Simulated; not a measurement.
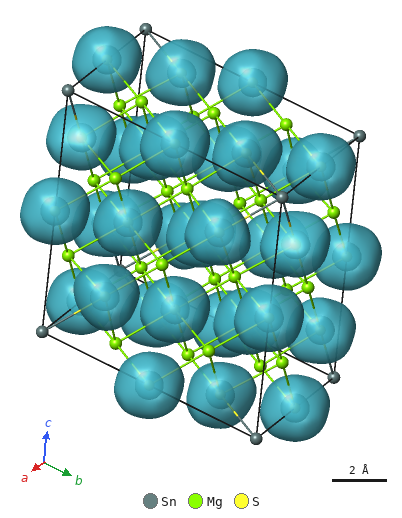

Mg$_{15}$SnS$_{16}$ (cell with a defect). Isosurface of the ELF at 0.7 (cyan), seen slightly off an axis. Core shells and regions of very low density are left out. Sticks mark near contacts.

These are results of DFT PBE, scalar-relativistic, plane waves, PAW, not measurements.

In a PAW calculation such maps are meaningful between the atoms, not at the nuclei.

```
CELL_PARAMETERS angstrom
-5.22976 -5.22976 5.22976
5.22976 5.22976 5.22976
-5.22976 5.22976 -5.22976
ATOMIC_POSITIONS crystal
Sn 0.00000 0.00000 0.00000
Mg 0.25211 0.00000 0.74789
Mg 0.00000 0.25211 0.74789
Mg 0.50000 0.00000 0.50000
Mg 0.25211 0.25211 0.50421
Mg 0.00000 0.50000 0.50000
Mg 0.74789 0.00000 0.25211
Mg 0.50421 0.25211 0.25211
Mg 0.25211 0.50421 0.25211
Mg 0.00000 0.74789 0.25211
Mg 0.74789 0.25211 0.00000
Mg 0.50000 0.50000 0.00000
Mg 0.25211 0.74789 0.00000
Mg 0.74789 0.49579 0.74789
Mg 0.49579 0.74789 0.74789
Mg 0.74789 0.74789 0.49579
S 0.00000 0.50000 0.00000
S 0.25000 0.50000 0.75000
S 0.00000 0.73801 0.73801
S 0.50000 0.50000 0.50000
S 0.25000 0.75000 0.50000
S 0.00000 0.00000 0.50000
S 0.75000 0.50000 0.25000
S 0.50000 0.75000 0.25000
S 0.26199 0.00000 0.26199
S 0.00000 0.26199 0.26199
S 0.73801 0.73801 0.00000
S 0.50000 0.00000 0.00000
S 0.26199 0.26199 0.00000
S 0.73801 0.00000 0.73801
S 0.50000 0.25000 0.75000
S 0.75000 0.25000 0.50000
```

Describe the localisation domains.

Answer. The ELF exceeds this value in 16 regions wrapped around S (the valence shell of each), counted in one cell of 32 atoms. Any copies at cell faces, edges or corners count once. Profiles from the grid: Mg–S (2.49 Å): the ELF peaks at about 0.90 in the valence shell of S, 0.9 Å from its nucleus, and falls to about 0.05 next to Mg: a largely ionic contact. Sn–S (2.74 Å): the ELF peaks at about 0.85 in the valence shell of S, 0.8 Å from its nucleus, and drops to about 0.30 between the two atoms.

Timing: the PBE relaxation behind this (32 atoms in its input) took 23 s (wall time) on 4 threads of Arm Neoverse V1, with a peak memory of 1.2 GiB. The command was `dft run input.yaml --threads 4 --pin off --max-ram 6144MiB --backend cpu --events-out ev --progress --plain --runs-dir out`. The host was shared, and the program was a development build.
